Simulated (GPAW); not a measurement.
# Ga (P2_1/m) in GPAW: further runs

Runs on Ga. Level: PBEsol. Tasks: single point.

Program: GPAW 26.7.0. These are calculated values, not measurements. Logs are shortened: lines on timing, memory, paths and dates and some standing lists are left out, and cuts for length are marked. The log counts tension as positive stress, the text compression.

## (1) The structure

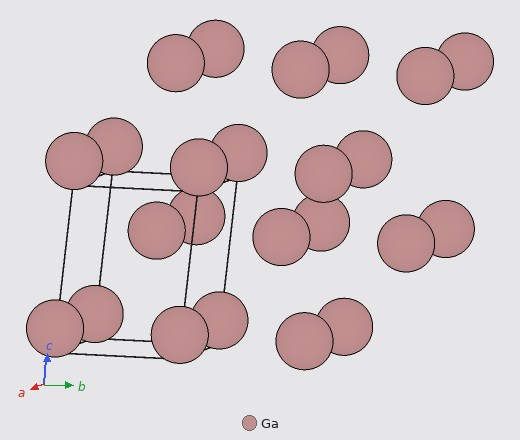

The structure, seen slightly off an axis (gallium pink).

This isn't the form of Ga at room conditions, which is orthorhombic.

## (2) Single point, PBEsol, 17.46 Å³/atom

Input file run.py:

```python
from ase import Atoms
from ase.dft.bandgap import bandgap
from ase.io import write
from ase.units import GPa
from gpaw import GPAW, PW, setup_paths

setup_paths.insert(0, '.')

atoms = Atoms(['Ga', 'Ga'],
              cell=[[2.7784220849, 0.0, 0.0],
                    [0.0, 3.28160879, 0.0],
                    [-1.3434310986, 0.0, 3.8306622492]],
              scaled_positions=[[0.13459627, 0.75, 0.77016683],
                                [0.86540373, 0.25, 0.22983317]],
              pbc=True)

calc = GPAW(mode=PW(600),
            xc='PBEsol',
            kpts={'size': (10, 8, 7), 'gamma': True},
            occupations={'name': 'fermi-dirac', 'width': 0.05},
            nbands=10,
            convergence={'density': 1e-05, 'energy': 1e-05},
            maxiter=150,
            txt='gpaw.txt')
atoms.calc = calc
energy = atoms.get_potential_energy()
forces = atoms.get_forces()
stress = atoms.get_stress()
calc.write('gs.gpw')
write('result.traj', atoms)
print(f'Energy: {energy:.6f} eV')
print('Forces (eV/A):')
print(forces.round(4))
print('Stress (GPa):', (stress / GPa).round(3))
print('Fermi level:', round(calc.get_fermi_level(), 4), 'eV')
print(f'Gap: {bandgap(calc)[0]:.4f} eV, direct: {bandgap(calc, direct=True)[0]:.4f} eV')
```

Potentials or basis: PAW data sets generated in the run's folder for this functional, pw.

Launch:

```sh
> gpaw-setup -f PBEsol Ga
> OMP_NUM_THREADS=1 python run.py
```

gpaw.txt:

```text
__  _  _
 | _ |_)|_||  |
 |__||  | ||/\| - 26.7.0

Input parameters:
  mode=PW(ecut=600.0),
  convergence={'density': 1e-05, 'energy': 1e-05},
  kpts=MonkhorstPack(size=(10, 8, 7), gamma=True),
  maxiter=150,
  nbands=10,
  occupations=Occupations(name='fermi-dirac', width=0.05),
  xc=XC(name='PBEsol')

Diagonalizing LCAO Hamiltonian
Converting LCAO to pw mode

        Ga

              Ga

Atoms  # Å, Bohr magnetons
|   | symbol |         x |        y |        z |    initial magnetic moments |
|---|--------|-----------|----------|----------|-----------------------------|
| 0 |     Ga | -0.660701 | 2.461207 | 2.950249 | ( 0.0000,  0.0000,  0.0000) |
| 1 |     Ga |  2.095692 | 0.820402 | 0.880413 | ( 0.0000,  0.0000,  0.0000) |

Unit cell  # Å
| periodic |         x |        y |        z |  lengths |     angles |
|----------|-----------|----------|----------|----------|------------|
|      yes |  2.778422 | 0.000000 | 0.000000 | 2.778422 |  90.000000 |
|      yes |  0.000000 | 3.281609 | 0.000000 | 3.281609 | 109.326006 |
|      yes | -1.343431 | 0.000000 | 3.830662 | 4.059406 |  90.000000 |

Number of symmetries: 2
Symmetry operations  # r_c * U_cc + t_c -> r_c
|   | kind |            matrix            |
|---|------|------------------------------|
| 0 |  E   |  1, 0, 0,  0, 1, 0,  0, 0, 1 |
| 1 |  i   | -1, 0, 0,  0,-1, 0,  0, 0,-1 |

BZ-sampling:
  Number of BZ points: 560
  Number of IBZ points: 282

  Monkhorst-Pack size: [10, 8, 7]
  Monkhorst-Pack shift: [0.05, 0.0625, 0.0]

K-points  # in reciprocal-cell coordinates
|     |                                coordinates |     weight |
|-----|--------------------------------------------|------------|
|   0 | (  0.00000000,   0.00000000,   0.00000000) | 0.00178571 |
|   1 | (  0.00000000,   0.00000000,   0.14285714) | 0.00357143 |
|   2 | (  0.00000000,   0.00000000,   0.28571429) | 0.00357143 |
|   3 | (  0.00000000,   0.00000000,   0.42857143) | 0.00357143 |
|   4 | (  0.00000000,   0.12500000,  -0.42857143) | 0.00357143 |
|   5 | (  0.00000000,   0.12500000,  -0.28571429) | 0.00357143 |
|   6 | (  0.00000000,   0.12500000,  -0.14285714) | 0.00357143 |
|   7 | (  0.00000000,   0.12500000,   0.00000000) | 0.00357143 |
|   8 | (  0.00000000,   0.12500000,   0.14285714) | 0.00357143 |
|   9 | (  0.00000000,   0.12500000,   0.28571429) | 0.00357143 |
| ... |                                            |            |
| 281 | (  0.50000000,   0.50000000,   0.42857143) | 0.00357143 |

Plane wave coefficients: 1191
Cutoff: 600.0 eV

Spin-components: 1 (collinear spins)
Bands:           10
Projectors:      10
Spin-degeneracy: 2
Datatype:        complex128

Parallelization:
  kpt:    1
  domain: 1
  band:   1

Density:
  Valence electrons: 6.0
  Components: 1
  Grid points: [16 20 24]
  Charge: 0.0  # |e|

Potential:
  Grid points: [16 20 24]

species:
  Ga:
    name:    Gallium
    Z:       31.0
    valence: 3
    core:    28
    charge:  0.0  # [|e|]
    compensation charges:
      type: gauss
      rc: 0.37  # [Å]
      lmax: 2
    cutoffs:
      filter: 2.06  # [Å]
      core: 4.17  # [Å]
    projectors
    | kind |    occ | energy [eV] | rcut [Å] |
    |------|--------|-------------|----------|
    |   4s |  2.000 |      -8.959 |    1.164 |
    |   4p |  1.000 |      -2.572 |    1.164 |
    |    s |        |      18.252 |    1.164 |
    |    p |        |      24.640 |    1.164 |
    |    d |        |       0.000 |    1.164 |

    Using partial waves for Ga as LCAO basis

Reference energy: -105688.870787  # eV

eigensolver:
  PPCG
  Converge bands: occupied
  niter=2

density mixing:
  MSR1-Mixer
  Pratt-step length: 0.05
  Maximum mixing coefficient: 0.75
  Old densities: 10
  SVD Regularization: 0.005
  Good broyden scale: 1.0
  Trust region scale: 1.0
  Backstep threshold: 4.0
  History deletion threshold: 6.0
  Fourier metric: weight=20.0, sigma=0.015

occupation numbers:
  Fermi-Dirac:
    width: 0.0500  # eV

poisson solver:
  ecut: 4800.0  # eV

xc functional:
  name: PBEsol with 2 nearest neighbor stencil

convergence criteria:
- Maximum integral of absolute [dens]ity change: 1e-05 electrons / valence electron
- Maximum [total energy] change in last 3 cyles: 1e-05 eV / valence electron
- Maximum integral of absolute [eigenst]ate change: 4e-08 eV^2 / valence electron
maximum number of iterations: 150

SCF iterations
|iter     | |      energy | eigst |  dens |
|---------|-|-------------|-------|-------|
|iter:   1| |   -6.675831 | -0.88 |       |
|iter:   2| |   -6.675023 | -3.18 | -1.05 |
|iter:   3| |   -6.664801 | -3.46 | -1.08 |
|iter:   4| |   -6.664240 | -4.05 | -1.59 |
|iter:   5| |   -6.664241 | -5.73 | -2.67 |
|iter:   6| |   -6.664243c| -6.65 | -3.20 |
|iter:   7| |   -6.664243c| -7.66c| -4.17 |
|iter:   8| |   -6.664243c| -8.65c| -4.63 |
|iter:   9| |   -6.664243c| -9.83c| -6.08c|

Converged in 9 steps
Energy contributions relative to reference atoms: (reference = -105688.870787)

Energy contributions:
  Kinetic:          24.851565
  Coulomb:         -19.903824
  Zero:              0.016452
  External:          0.000000
  Xc:              -11.625479
  Entropy:          -0.005913
  Spinorbit:         0.000000
  ----------------------------
  Free energy:      -6.667199
  Extrapolated:     -6.664243

dipole moment: (-0.000021, -0.000048, -0.000056)  # |e|*Ang

Fermi level: 6.752
Eigenvalues  # (at kpt = [0.000, 0.000, 0.000])
| band index |      eig [eV] | occ [0-2] |
|------------|---------------|-----------|
|          0 |        -4.929 |     2.000 |
|          1 |         5.010 |     2.000 |
|          2 |         6.046 |     2.000 |
|          3 |         8.279 |     0.000 |
|          4 |        12.169 |     0.000 |
|          5 |        15.907 |     0.000 |
|          6 |        17.050 |     0.000 |
|          7 |        18.080 |     0.000 |
|          8 |        18.090 |     0.000 |
|          9 |        19.659 |     0.000 |

No gap
No difference between direct/indirect transitions

Forces  # eV/Ang
|        x |        y |        z |
|----------|----------|----------|
|  0.00532 | -0.00000 | -0.01616 |  # Ga   0
| -0.00532 |  0.00000 |  0.01616 |  # Ga   1

Stress tensor  # eV/Ang^3
|         x |         y |         z |
|-----------|-----------|-----------|
| -0.015246 |  0.000000 |  0.001101 |
|  0.000000 | -0.007304 | -0.000000 |
|  0.001101 | -0.000000 | -0.028569 |

# Writing to gs.gpw (mode='')
```

stdout:

```text
Energy: -6.664243 eV
Forces (eV/A):
[[ 0.0053 -0.     -0.0162]
 [-0.0053  0.      0.0162]]
Stress (GPa): [-2.443 -1.17  -4.577 -0.     0.176  0.   ]
Fermi level: 6.7523 eV
Gap: 0.0000 eV, direct: 0.0000 eV
```

Run time: 40 s. Hardware: 1 thread of Arm Neoverse V1, shared host; peak memory 0.24 GiB.

Results:

| Property | Result |
| --- | --- |
| Free energy | -6.6672 eV |
| Pressure | 2.7 GPa |
| Largest force | 0.017 eV/Å |
| Band gap on the k mesh | none (metal or under the smearing width) |

Caveat: the density grid can change from cell to cell, which puts small steps into energies and stress.

## (3) Single point, PBEsol, 17.83 Å³/atom

Edit run.py of step 2 so:

```diff
@@ -11,3 +11,3 @@
                     [0.0, 3.28160879, 0.0],
-                    [-1.3434310986, 0.0, 3.8306622492]],
+                    [-1.3434310986, 0.0, 3.9104677128]],
               scaled_positions=[[0.13459627, 0.75, 0.77016683],
```

Potentials or basis: PAW data sets generated in the run's folder for this functional, pw.

Launch:

```sh
> gpaw-setup -f PBEsol Ga
> OMP_NUM_THREADS=1 python run.py
```

Run time: 40 s. Hardware: 1 thread of Arm Neoverse V1, shared host; peak memory 0.24 GiB.

It converged, with:

| Property | Result |
| --- | --- |
| Free energy | -6.6827 eV |
| Pressure | 1.2 GPa |
| Largest force | 0.053 eV/Å |
| Band gap on the k mesh | none (metal or under the smearing width) |

Caveat: the density grid can change from cell to cell, which puts small steps into energies and stress.
